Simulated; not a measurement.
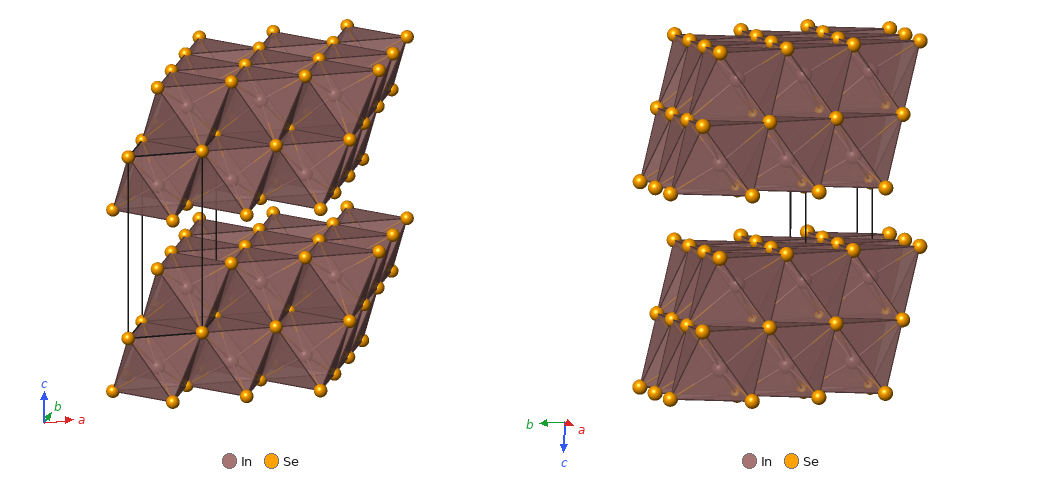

Polyhedra are drawn about In (bonds: In–Se below 3.3 Å); other atoms are plain spheres. Two views of the same piece.

The compound is In2Se3, taken as the geometry relaxed with DFT PBE+D3(BJ), scalar-relativistic, plane waves, PAW.

Sharing among the drawn polyhedra:

```csv
site,polyhedron,corner-sharing neighbours,edge-sharing,face-sharing,bond (Å)
In,InSe6 octahedron,3,9,0,2.66–2.95
```

They form layers of corner- and edge-sharing octahedra parallel to (001).

A run of the PBE+D3(BJ) cell relaxation behind this (5 atoms in its input) took 9.3 min on one thread of Arm Neoverse V1. The host was shared, and the program was a development build.
